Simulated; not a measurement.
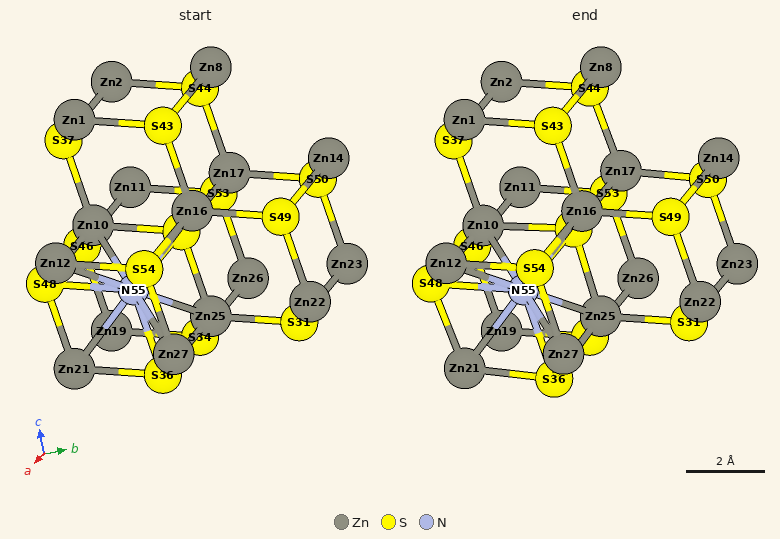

The structure of a defect cell of composition Zn27S27N (coarse preliminary run) before (left) and after (right) a relaxation, at one scale.

Style: ball-and-stick. Shown: the atoms within 5.0 Å of the atom that moves most (axes of the cell of the calculation), slightly off an axis.

Case: N interstitial, charge +0, atoms relaxed at the host's cell.

Computed with DFT PBE, scalar-relativistic, plane waves, PAW. (plane-wave cutoff 420 eV; k-point mesh 1 × 1 × 1; occupations gaussian; smearing width 0.01 eV; collinear spin; atoms relaxed in a fixed cell; force threshold 0.025 eV/Å; at most 45 steps)

Question: What changed between the two?

Answer: Over 3 geometry steps the energy falls by 0.181 eV per cell of the calculation. The largest force component goes from 0.45 to 0.011 eV/Å. The largest moves, 0.11 Å, are those of S atoms. Largest moves by element: S 0.11 Å, Zn 0.08 Å. N stays in place. The lattice vectors keep their values. Among the contacts that change: N–S 2.357 → 2.465 Å, S–Zn 2.357 → 2.323 Å, S–Zn 2.357 → 2.389 Å, N–Zn 2.721 → 2.710 Å. Bond angles that change, for instance: S–Zn–S 109.5° → 114.8°, Zn–S–Zn 109.5° → 106.7°, Zn–S–Zn 109.5° → 112.2°.

Cost: a run of the PBE relaxation behind this (55 atoms in its input) needed 2.4 min (wall time) on 4 threads of Arm Neoverse N1, with a peak memory of 2.2 GiB. Launch command: `dft run input.yaml --threads 4 --pin off --max-ram 8192MiB --backend cpu --events-out ev --progress --plain --runs-dir out`. The machine was shared, and the program was a development build.
